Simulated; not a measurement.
**Nb₂C: densities and their changes**

Space group Pnma; the calculation finds a residual pressure of about −3 GPa at this fixed cell. The cell comes from a database of computed structures, not from a measurement.

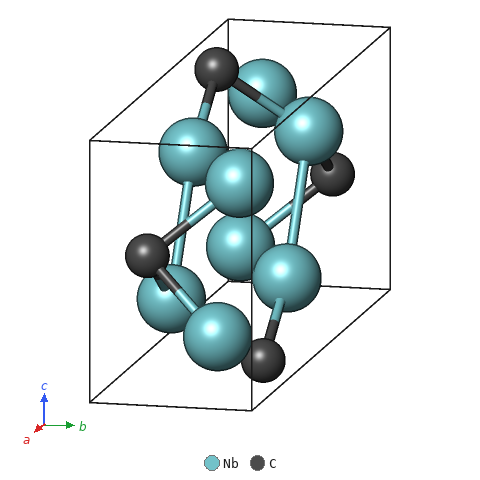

The conventional cell.

```
CELL_PARAMETERS angstrom
11.03561 0.00000 0.00000
0.00000 3.10630 0.00000
0.00000 0.00000 4.99225
ATOMIC_POSITIONS crystal
Nb 0.29697 0.75000 0.73353
Nb 0.70303 0.25000 0.26647
Nb 0.54628 0.25000 0.75362
Nb 0.79697 0.75000 0.76647
Nb 0.04628 0.25000 0.74638
Nb 0.45372 0.75000 0.24638
Nb 0.95372 0.75000 0.25362
Nb 0.20303 0.25000 0.23353
C 0.37554 0.25000 0.98959
C 0.62446 0.75000 0.01041
C 0.87554 0.25000 0.51041
C 0.12446 0.75000 0.48959
```

The calculation used an electronic-structure code, DFT PBE, scalar-relativistic, plane waves, PAW.

Core electrons are frozen (PAW), so the maps are meaningful between the atoms, not at the nuclei.

### 1. Bonding charge

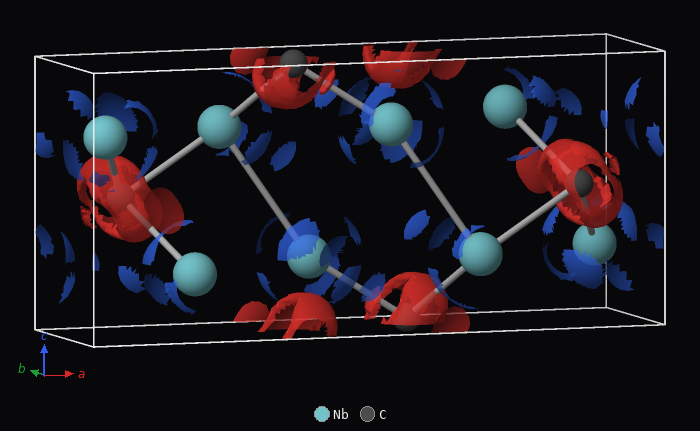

Bonding charge density, ρ(crystal) − Σ ρ(neutral atoms): red surfaces at +0.1 and blue ones at −0.1 e/Å³, in the conventional cell seen slightly off an axis (the regions close to the nuclei are left out). Cores are masked to 1.0 Å (Nb) and 0.6 Å (C).

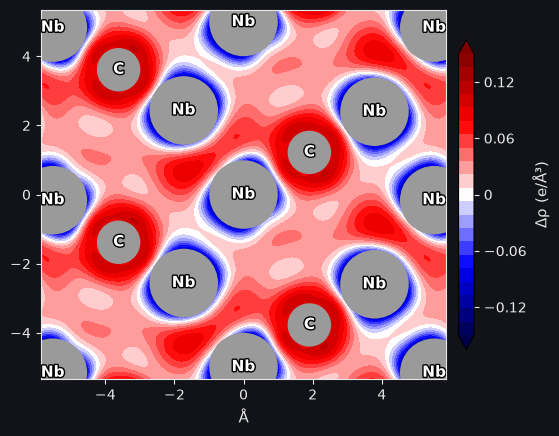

Second picture: a map on the (010) plane of the conventional cell, with grey discs over the atomic cores.

Where does charge go when the atoms form this crystal?

Answer. C–Nb (2.19 Å): Δρ is +0.04 e/Å³ at the midpoint (close to a masked core, so read it with care). Nb–Nb (2.98 Å): Δρ is +0.06 e/Å³ at the midpoint. Over the whole cell, outside the masked cores, the largest gain, 0.13 e/Å³, lies 0.7 Å from a carbon nucleus, and the largest loss lies at the edge of the masked core of Nb. In all about 0.37 e an atom is rearranged against the free atoms. Bader charges: Nb +0.87 to +0.96 and C −1.83 e.

### 2. One group of states

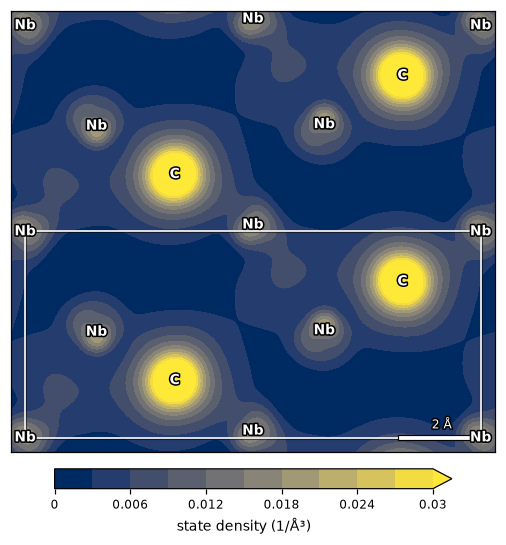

Density of the Kohn–Sham states from −5.7 to −3.8 eV about the Fermi level (the lower third of the occupied valence band), scaled to one electron a cell: a map on the (010) plane of the conventional cell.

Which atoms and orbitals make up these states?

Answer. Löwdin projections on the PAW files' atomic orbitals give C 2p (45 %), Nb 4d (45 %) and Nb 5s (10 %).
In space (atomic cells sized by Bader volumes) the density divides as Nb about 55 % and C about 45 %.
It nearly vanishes midway along the shortest Nb–Nb contact.

### 3. Moving an atom

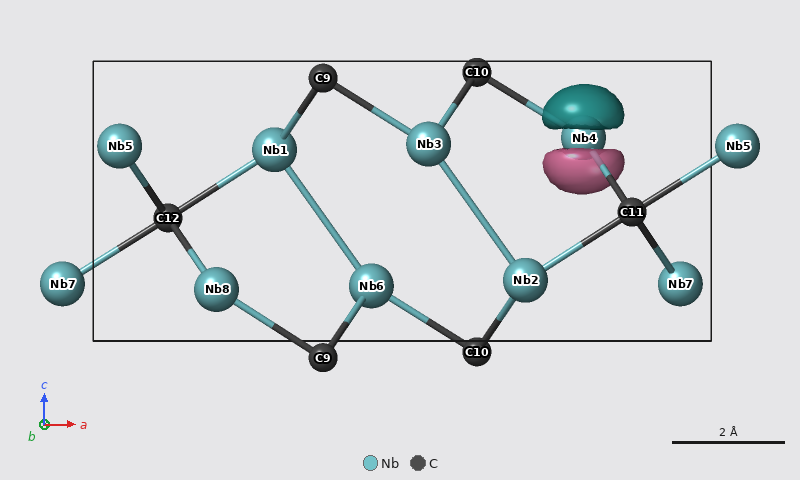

Nb₂C: one atom of the 12-atom cell (and its periodic copies) was moved a little. Density after less density before, teal at +0.15 and pink at −0.15 e/Å³, seen along the b axis; cell a = 11.04 Å, b = 3.11 Å, c = 4.99 Å, α = 90.00°, β = 90.00°, γ = 90.00°. The lobes lie largely inside the PAW sphere, where the density is a smoothed one.

Find the displaced atom and its direction.

Answer. Nb4 moved towards the teal lobe, upwards in the picture. In the run the shift was 0.05 Å along [0 0 1] in the axes of the cell drawn.

What restoring force does the calculation give for this move?

Answer. The force on it changes by 0.77 eV/Å along the move, against it: a stiffness of about 15 eV/Å² for this sublattice shift.

### 4. Putting it together

Charge passes from Nb (Pauling electronegativity 1.60) to C (2.55), the direction that the scale predicts.

Run times: 88 s (base cell), 43 s (state densities) and 110 s (moved atom), on 4 threads of Arm Neoverse N1, on a shared host.
